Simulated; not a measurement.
**Single-point calculation of Zr$_{12}$H$_{4}$CN$_{12}$O (part 2 of 2)**

The same run, continued: Zr$_{12}$H$_{4}$CN$_{12}$O (slab, 30 atoms in the cell); DFT PBE+D3(BJ), scalar-relativistic, plane waves, PAW, no spin polarisation; cutoff 420 eV, 4×4×1 k-mesh, Gaussian smearing of 0.1 eV. The structure derives from an entry of the Crystallography Open Database. It belongs to a series of runs on one base structure; here: the whole at its places in the relaxed adsorbed structure.

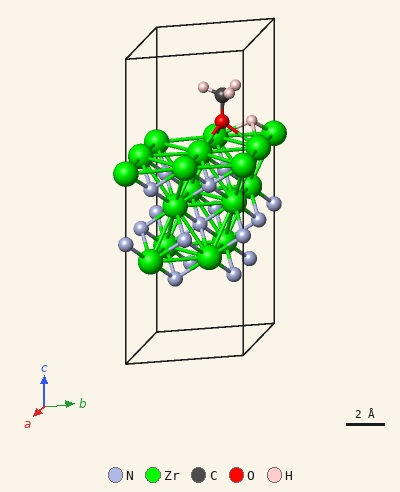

Figure 1. The input geometry (ball-and-stick view of the cell of the calculation, with the vacuum cut short, seen slightly off an axis). An atom can appear more than once, as a periodic image.

Output, continued
```
  k-point 1: bands = ["-47.7168", "-47.6413", "-47.6327", "-47.6167", "-47.6016", "-47.5881", "-47.5672", "-47.2897", "-46.4006", "-46.3313", "-46.3170", "-46.3165", "-26.3886", "-26.3519", "-26.3203", "-26.3154", "-26.2036", "-26.0884", "-26.0801", "-25.8773", "-25.8131", "-25.7783", "-25.7579", "-25.7358", "-25.7161", "-25.6280", "-25.6209", "-25.6153", "-25.5633", "-25.5153", "-25.4989", "-25.4759", "-25.4258", "-25.4074", "-25.2812", "-25.2031", "-24.8982", "-24.8981", "-24.8496", "-24.5582", "-24.4359", "-24.4132", "-24.4126", "-24.3696", "-24.3694", "-24.2688", "-24.2475", "-24.1397", "-20.0409", "-13.8075", "-13.5448", "-13.5127", "-13.4446", "-12.8014", "-12.6794", "-12.6511", "-12.6006", "-11.8210", "-9.8845", "-9.6234", "-9.5581", "-9.5547", "-6.7064", "-6.4913", "-6.3786", "-4.9436", "-4.8697", "-4.8459", "-4.6639", "-3.9394", "-3.7723", "-3.6960", "-3.6184", "-3.5802", "-3.5397", "-3.3891", "-3.3620", "-3.2215", "-3.1730", "-3.1073", "-2.9685", "-2.8269", "-2.6896", "-2.5582", "-2.5357", "-2.4854", "-2.4597", "-2.4232", "-2.3517", "-2.0808", "-1.9870", "-1.8870", "-0.7949", "-0.5441", "-0.4562", "0.2382", "0.3056", "0.3199", "0.3969", "0.8781", "0.9740", "1.0136", "1.1459", "1.1925", "1.3981", "1.4946", "1.5655", "1.5710", "1.5831", "1.8319", "2.1801", "2.2945", "2.4154", "2.5427", "2.6443", "3.0754", "3.2450", "3.5139", "3.5855", "3.7136", "4.0379", "4.2732", "4.3053", "4.3852", "4.4060", "4.5236", "4.5661", "4.6844", "4.7564", "4.8356", "4.8573", "4.9217", "5.0000", "5.0874", "5.2422", "5.3758", "5.4747", "5.5148", "5.5620"]
  k-point 2: bands = ["-47.6804", "-47.6733", "-47.6219", "-47.6182", "-47.6115", "-47.5902", "-47.5683", "-47.2910", "-46.3663", "-46.3659", "-46.3170", "-46.3165", "-26.2860", "-26.2521", "-26.2306", "-26.1902", "-26.1430", "-26.0262", "-25.9864", "-25.9355", "-25.9148", "-25.9007", "-25.7954", "-25.7057", "-25.6990", "-25.6908", "-25.6530", "-25.6251", "-25.6084", "-25.5655", "-25.5538", "-25.5476", "-25.4137", "-25.4116", "-25.3772", "-25.2212", "-24.8046", "-24.8045", "-24.5635", "-24.5631", "-24.4927", "-24.4915", "-24.4816", "-24.4807", "-24.4061", "-24.4057", "-24.2048", "-24.2047", "-20.0340", "-13.5550", "-13.4838", "-13.3937", "-13.3157", "-12.8469", "-12.8101", "-12.7393", "-12.6917", "-11.8217", "-9.7966", "-9.7926", "-9.5907", "-9.5867", "-6.6665", "-6.4986", "-6.3868", "-4.5800", "-4.4778", "-4.4403", "-4.3484", "-4.0294", "-3.9059", "-3.7901", "-3.6423", "-3.5955", "-3.5133", "-3.3078", "-3.2608", "-3.2129", "-3.1904", "-3.1745", "-3.1094", "-2.9130", "-2.8269", "-2.7621", "-2.7285", "-2.5952", "-2.5534", "-2.5174", "-2.3366", "-2.1232", "-2.0626", "-1.9914", "-0.2690", "-0.2635", "-0.2562", "-0.2188", "0.4069", "0.4244", "0.8066", "0.8401", "0.8916", "0.9560", "1.0947", "1.2954", "1.3785", "1.4113", "1.4125", "1.4169", "1.4269", "1.4808", "2.0865", "2.2888", "2.4260", "2.5740", "3.0261", "3.1481", "3.2212", "3.3011", "3.3490", "3.4197", "3.8266", "3.8943", "3.9576", "4.0265", "4.2076", "4.3962", "4.5702", "4.7221", "4.8749", "4.9392", "5.1071", "5.2452", "5.2625", "5.3035", "5.3798", "5.4417", "5.4934", "5.5387", "5.6507"]
  k-point 9: bands = ["-47.6846", "-47.6696", "-47.6232", "-47.6205", "-47.6020", "-47.5902", "-47.5739", "-47.2908", "-46.3662", "-46.3660", "-46.3168", "-46.3167", "-26.2698", "-26.2493", "-26.2248", "-26.1914", "-26.1220", "-26.0240", "-25.9940", "-25.9556", "-25.9191", "-25.9054", "-25.7942", "-25.7198", "-25.7017", "-25.6905", "-25.6808", "-25.6249", "-25.6081", "-25.5688", "-25.5519", "-25.5385", "-25.3953", "-25.3946", "-25.3855", "-25.2264", "-24.8045", "-24.8043", "-24.5636", "-24.5631", "-24.4925", "-24.4917", "-24.4815", "-24.4809", "-24.4063", "-24.4056", "-24.2048", "-24.2047", "-20.0296", "-13.5350", "-13.5178", "-13.3766", "-13.3152", "-12.8359", "-12.8237", "-12.7219", "-12.7080", "-11.8232", "-9.7955", "-9.7937", "-9.5896", "-9.5878", "-6.6603", "-6.5107", "-6.3737", "-4.4970", "-4.4648", "-4.4515", "-4.4090", "-4.1243", "-3.8111", "-3.7883", "-3.6988", "-3.5716", "-3.4780", "-3.3159", "-3.2461", "-3.2160", "-3.1932", "-3.1670", "-3.1121", "-2.9582", "-2.7950", "-2.7489", "-2.7426", "-2.6130", "-2.5599", "-2.4310", "-2.2998", "-2.2254", "-2.0981", "-2.0676", "-0.2875", "-0.2610", "-0.2603", "-0.2422", "0.4017", "0.4029", "0.8395", "0.8621", "0.8841", "1.0252", "1.1710", "1.2408", "1.3852", "1.4108", "1.4120", "1.4129", "1.4408", "1.4768", "2.1915", "2.2916", "2.3473", "2.8131", "2.8363", "3.1719", "3.2125", "3.2784", "3.3818", "3.4286", "3.7758", "3.9410", "3.9815", "4.0098", "4.1812", "4.2852", "4.5686", "4.8179", "4.8722", "4.8961", "5.1375", "5.2485", "5.2562", "5.2746", "5.3825", "5.3884", "5.5111", "5.5591", "5.5658"]
```

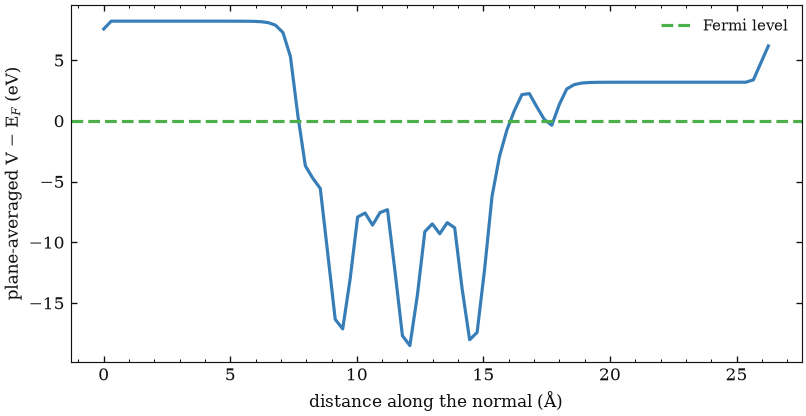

Figure 2. Plane average of the electrostatic potential energy of an electron across the cell, from the Fermi level. The vacuum level lies 3.18 eV above the Fermi level on the upper side and 8.21 eV on the lower.

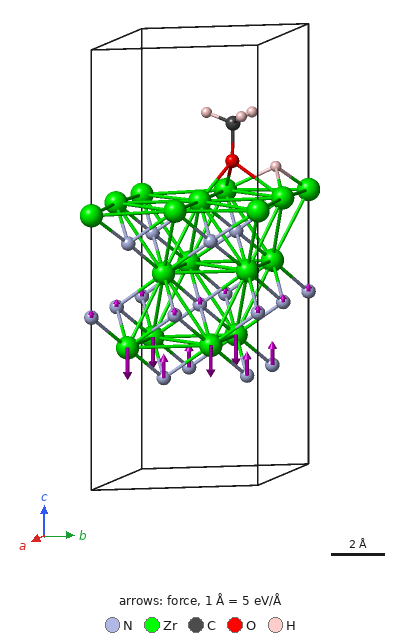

Figure 3. Forces on the atoms as pink arrows (ball-and-stick view of the cell of the calculation, with the vacuum cut short, seen slightly off an axis); the smallest are left out. The largest act on Zr7 (6.18 eV/Å); Zr5, Zr8 (6.16 eV/Å); Zr6 (6.11 eV/Å); N1, N4 (4.65 eV/Å), among others. Atoms are counted from 1 in the order of the input and aren't labelled in the picture. The geometry is not a stationary point of this energy.

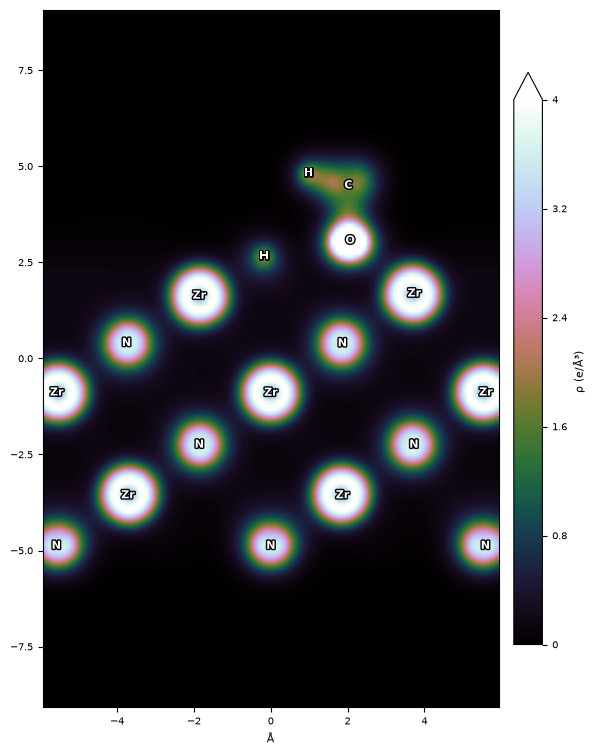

Figure 4. Valence electron density on the (110) plane of the calculation cell, a cut from vacuum to vacuum. Atoms in the plane: N, Zr, C, O and H. C–H (1.10 Å): ρ is about 2 e/Å³ halfway. C–O (1.44 Å): ρ is about 1.9 e/Å³ halfway. Zr–H (1.98 Å): ρ is about 0.66 e/Å³ halfway, with its minimum of 0.42 e/Å³ about 1.2 Å from Zr. Zr–O (2.17 Å): ρ at the midpoint is about 0.56 e/Å³. Zr–N (2.23 Å): ρ is about 0.52 e/Å³ halfway. The density dies away to nearly zero in the vacuum. In a PAW calculation such maps are meaningful between the atoms, not at the nuclei.

This output came from the following input.

Input
```yaml
crystal:
  lattice:
    - [6.4475937667, 0.0, 0.0]
    - [-3.2237968834, 5.5837799953, 0.0]
    - [0.0, 0.0, 26.5518478322]
  atoms:
    - { symbol: "N", position: [0.1666666667, 0.3333333333, 0.3012972977] }
    - { symbol: "N", position: [0.1666666667, 0.8333333333, 0.3012972977] }
    - { symbol: "N", position: [0.6666666667, 0.3333333333, 0.3012972977] }
    - { symbol: "N", position: [0.6666666667, 0.8333333333, 0.3012972977] }
    - { symbol: Zr, position: [0.3333333333, 0.1666666667, 0.3508648296] }
    - { symbol: Zr, position: [0.3333333333, 0.6666666667, 0.3508648296] }
    - { symbol: Zr, position: [0.8333333333, 0.1666666667, 0.3508648296] }
    - { symbol: Zr, position: [0.8333333333, 0.6666666667, 0.3508648296] }
    - { symbol: "N", position: [0.5, 0.5, 0.4004323616] }
    - { symbol: "N", position: [0.5, 0.0, 0.4004323616] }
    - { symbol: "N", position: [0.0, 0.5, 0.4004323616] }
    - { symbol: "N", position: [0.0, 0.0, 0.4004323616] }
    - { symbol: Zr, position: [0.6673641289, 0.3326435997, 0.4515996385] }
    - { symbol: Zr, position: [0.6684888244, 0.835733667, 0.4517485018] }
    - { symbol: Zr, position: [0.1642733796, 0.331517862, 0.4517487716] }
    - { symbol: Zr, position: [0.1663338799, 0.8336390714, 0.4513483127] }
    - { symbol: "N", position: [0.8346129722, 0.6651488296, 0.5002481368] }
    - { symbol: "N", position: [0.8302779764, 0.1697014243, 0.500172279] }
    - { symbol: "N", position: [0.3332824618, 0.66674099, 0.4998044679] }
    - { symbol: "N", position: [0.3348401995, 0.165386071, 0.5002450433] }
    - { symbol: Zr, position: [0.0044641944, 0.5028997815, 0.5496830412] }
    - { symbol: Zr, position: [-0.0002810762, 0.0003176143, 0.5464963827] }
    - { symbol: Zr, position: [0.5007187132, 0.4993385049, 0.548612382] }
    - { symbol: Zr, position: [0.4970205942, -0.0044676403, 0.5496938637] }
    - { symbol: C, position: [0.3473259022, 0.652396258, 0.6546154209] }
    - { symbol: O, position: [0.3516792941, 0.649112275, 0.6005786] }
    - { symbol: H, position: [0.53148784, 0.7579455916, 0.6689096703] }
    - { symbol: H, position: [0.2645900506, 0.4679494972, 0.6689191259] }
    - { symbol: H, position: [0.2419886555, 0.7344827524, 0.6670626863] }
    - { symbol: H, position: [0.1505216304, 0.8492339677, 0.5852988225] }
basis:
  ecutwfc: 420
kpoints:
  mp_grid: { grid: [4, 4, 1] }
hamiltonian:
  xc: pbe
  dispersion: d3bj
scf:
  occupations: { method: gaussian, width: 0.1 }
output:
  forces: true
  eigenvalues: true
  write_density: true
  volumetric_format: npy
efield:
  axis: 3
  dipole_correction: true
  ramp_width: 0.04
```

Launched with:
```bash
dft run input.yaml --threads 4 --pin off --max-ram 10240MiB --backend cpu --events-out ev --progress --plain --runs-dir out
```

Key numbers

| quantity | value |
| --- | --- |
| outcome | converged |
| electrons treated | 218 |
| free energy | −55729.3304 eV |
| work function, top face | 3.18 eV |
| work function, bottom face | 8.21 eV |
| Fermi energy | 1.635 eV |
| gap on the k-point mesh | none (metallic) |
| work function (upper face) | 3.18 eV |
| largest force (length of the vector) | 6.181 eV/Å |
| hardware | 4 threads of Arm Neoverse V2, 24 GiB of memory available, shared host |
| wall time | 45 s (CPU time 2.9 min) |
| peak memory | 3 GiB |
